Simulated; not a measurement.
A periodic structure is given below.

```yaml
crystal:
  lattice:
    - [4.05120, 0.00000, 0.00000]
    - [0.00000, 4.05120, 0.00000]
    - [0.00000, 0.00000, 4.05120]
  atoms:
    - { symbol: Ta, position: [0.00000, 0.00000, 0.00000] }
    - { symbol: Ta, position: [0.00000, 0.50000, 0.50000] }
    - { symbol: Ta, position: [0.50000, 0.00000, 0.50000] }
    - { symbol: Ta, position: [0.50000, 0.50000, 0.00000] }
```

**Work out the structure from the coordinates.**

The element is tantalum. Space group: Fm-3m (No. 225). Lattice: face-centred cubic. It belongs to the family called face-centred cubic (Cu type). The cell holds four atoms. About every Ta there are twelve Ta in a cuboctahedral arrangement at 2.86 Å. The bonds build a three-dimensional framework.

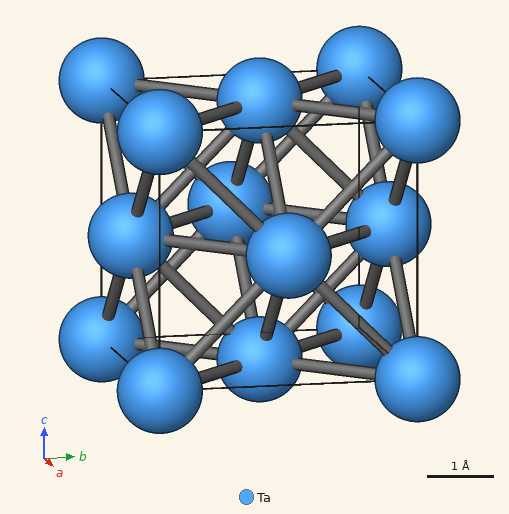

View slightly off an axis, drawn as a ball-and-stick model. The frame is the conventional unit cell; atoms at its boundary are shown with their periodic copies. Colours: tantalum blue.

Its origin is a structure as deposited in the Crystallography Open Database. The cell was then strained or its atoms displaced on purpose. It was run through an electronic-structure code as a DFT input.

At this level of theory the run's own cell isn't at rest (compressed, at 22 GPa), so its distances can differ from those at equilibrium, the more so the softer the solid.

Timing: the PBEsol single point behind this took 2.5 s on one thread of Arm Neoverse V1, with a peak memory of 0.31 GiB. The command was `dft run input.yaml --threads 1 --pin off --max-ram 2560MiB --backend cpu --events-out ev --progress --plain --runs-dir out`. The host was shared, and the program was a development build.
